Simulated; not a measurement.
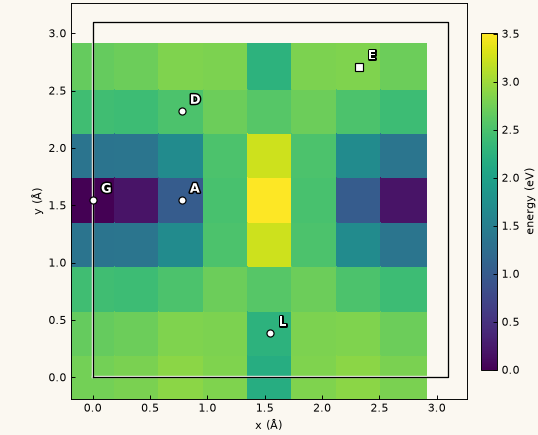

N on a SiC(100) slab cut from the F-43m phase, its upper half relaxed before the scan (6 atoms of substrate and one adsorbate in a 1 × 1 cell). N is moved over the surface cell; relaxed at each place: the height of the adsorbate's atoms; substrate rigid; the origin of the map has the adsorbate above Si6. Places are given modulo a cell vector. The map is drawn in real space over the plane of the surface. The grid has 8 × 8 points; 25 points were computed and 39 follow by symmetry. All energies are given in eV relative to the lowest grid point. Energies and slopes of some neighbouring points disagree (a jump in structure or state, or too coarse a mesh). The magnetic moment jumps between some neighbouring points. With one adsorbate in each 1 × 1 cell, its nearest image is 3.1 Å away, so neighbouring adsorbates interact. Theory: DFT PBE, scalar-relativistic, plane waves, PAW. Settings: cutoff 420 eV, k-mesh 9×9×1, gaussian smearing 0.05 eV, spin-polarised.

Drawn: one coloured cell a grid point, the outline of one cell of the plane, lettered points.

Question: Is D the lowest point of the computed grid?

Answer: No. D lies 2.52 eV above the lowest grid point, which is at a bridge site between two Si atoms, (0/8, 4/8) of the cell vectors.

Question: Rank the lettered points by energy, lowest first.

Answer: G (0.00 eV), A (1.01 eV), L (2.25 eV), D (2.52 eV), E (2.83 eV).

PAW datasets: the set soft_1.

Run time: the run behind this (7 atoms in its input) took 53 min of wall time on one thread of Intel Xeon Platinum 8488C (Sapphire Rapids). The command was `dft run input.yaml --threads 1 --pin off --max-ram 3072MiB --backend cpu --events-out ev --progress --plain --runs-dir out`. The host was shared with other jobs. The program was a development build.
